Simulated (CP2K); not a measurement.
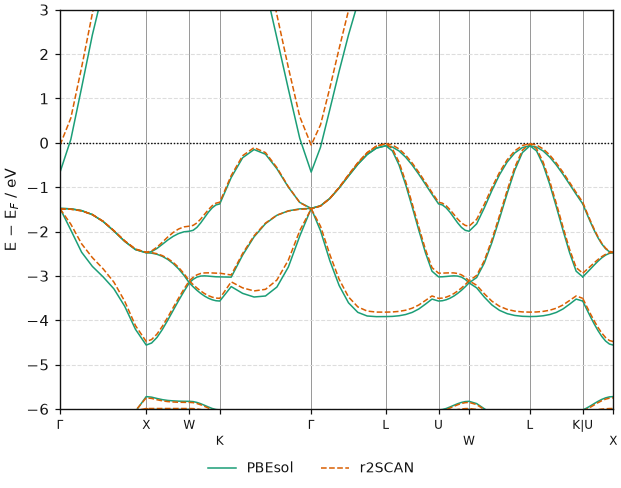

Band structures of rocksalt CdO, space group Fm-3m, 2 atoms in the primitive cell (cubic a = 4.699 Å), by two methods on the same cell. Each is counted from its own Fermi level.

**How do the methods compare?**

Both give a metal. Levels within 1 eV of the Fermi level in either run differ by 0.11 eV on average and by 0.61 eV at most (at Γ).

Settings. PBEsol: POTENTIAL_UZH Cd GTH-PBE-q12, O GTH-PBE-q6; TZVP-MOLOPT-PBE-GTH basis, no spin polarisation, no spin-orbit coupling, 10×10×10 k mesh, Fermi-Dirac smearing of 0.026 eV (CP2K). r2SCAN: POTENTIAL_UZH Cd GTH-SCAN-q12, O GTH-SCAN-q6; TZVP-MOLOPT-SCAN-GTH basis, no spin polarisation, no spin-orbit coupling, 10×10×10 k mesh, Fermi-Dirac smearing of 0.01 eV (CP2K 2026.2).

The basis of atomic orbitals isn't converged, which shifts gaps and empty levels. PBEsol: the potentials were made for another functional. PBEsol: a semilocal functional can make such a compound a metal by letting its bands overlap. r2SCAN: the bands overlap only a little at an even electron count, and semilocal functionals can close small gaps, so the real material need not be a metal.

Wall times with 2 atoms in the input: PBEsol band structure, 39 s; r2SCAN band structure, 1.7 min. They ran on one thread of Arm Neoverse V2. Launch command: `OMP_NUM_THREADS=1 cp2k.psmp -i cdo_bands.inp -o cdo_bands.out`. Each time covers all that its run computed. The hosts were shared with other jobs, which can slow a run.
